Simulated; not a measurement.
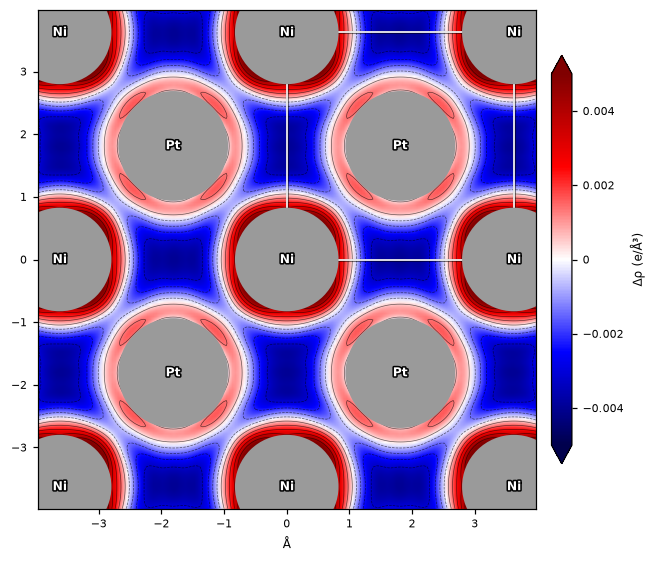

Ni$_{3}$Pt: difference of two self-consistent densities at the same geometry, ρ(LDA) − ρ(PBEsol), on the (100) plane of the conventional cell. Grey discs cover the cores, where the PAW densities can't be compared. Cores are masked to 0.8 Å (Ni) and 0.9 Å (Pt).

Space group Pm-3m; spin-polarised. Spin-orbit coupling, left out here, splits and shifts the levels of such heavy elements, by tenths of an eV up to several eV. The cell comes from a database of computed structures, not from a measurement.

Both runs: unnamed code, scalar-relativistic, plane waves and PAW, same cutoff, k-points and PAW files (made with PBE).

**How does the change of level move the electrons?**

Against PBEsol, and outside the masked cores, the largest gain lies at the edge of the masked core of Ni, and the largest loss, 0.004 e/Å³, lies 1.6 Å from a nickel nucleus and 1.6 Å from a platinum one.
Bader charges are Ni +0.19 and Pt −0.58 e with PBEsol and Ni +0.18 and Pt −0.53 e with LDA. Among metals such charges hang on how the charge between the atoms is shared out.
At this volume the pressure is −5 GPa with PBEsol and −12 GPa with LDA.
The integrated |spin density| goes from 2.7 to 2.5 μB in the cell of the calculation, and part of the map comes from this change.

Run times: 41 s (LDA) and 44 s (base cell), on 2 threads of Arm Neoverse N1, with other jobs on the host.
